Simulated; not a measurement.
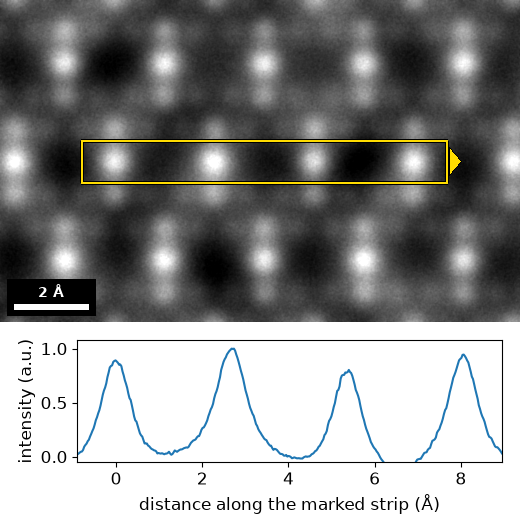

iDPC-like image of ScCuO2 (P6_3/mmc, No. 194) along [201]. Simulated as the projected potential of neutral atoms (B = 0.3 Å²) blurred by a 0.50 Å probe, the thin-sample limit of integrated differential phase contrast. Shot noise and the speckle of an amorphous layer were added. Atomic positions: coordinates from a relaxation (final pressure about 20 GPa) with the program, DFT, PAW plane waves, r2scan.

Space group P6_3/mmc (No. 194). a = 3.059 Å, b = 3.059 Å, c = 11.211 Å, α = 90.00°, β = 90.00°, γ = 120.00°
```tsv
atom	site	symmetry	x	y	z
Cu	2c	-6m2	0.3333	0.6667	0.2500
Sc	2a	-3m.	0.0000	0.0000	0.0000
O	4f	3m.	0.3333	0.6667	0.0917
```

The curve is the intensity along the marked strip, in the direction of its arrowhead, with zero distance at the first column. Brightness is counted from the darkest point of the image.

### List the columns that the line crosses, with their positions.

```json
{"position (Å)": "0.0", "atoms per repeat along the beam": "2 Sc", "height (% of the highest)": "100"}
{"position (Å)": "2.7", "atoms per repeat along the beam": "2 Sc", "height (% of the highest)": "100"}
{"position (Å)": "5.4", "atoms per repeat along the beam": "2 Sc", "height (% of the highest)": "100"}
{"position (Å)": "8.1", "atoms per repeat along the beam": "2 Sc", "height (% of the highest)": "100"}
```

The run behind this (8 atoms in its input) took 5.5 min on 2 threads of Arm Neoverse V2, with a peak memory of 0.94 GiB. Launch command: `dft run input.yaml --threads 2 --pin off --max-ram 4096MiB --backend cpu --events-out ev --progress --plain --runs-dir out`. The host was shared, and the program was a development build.
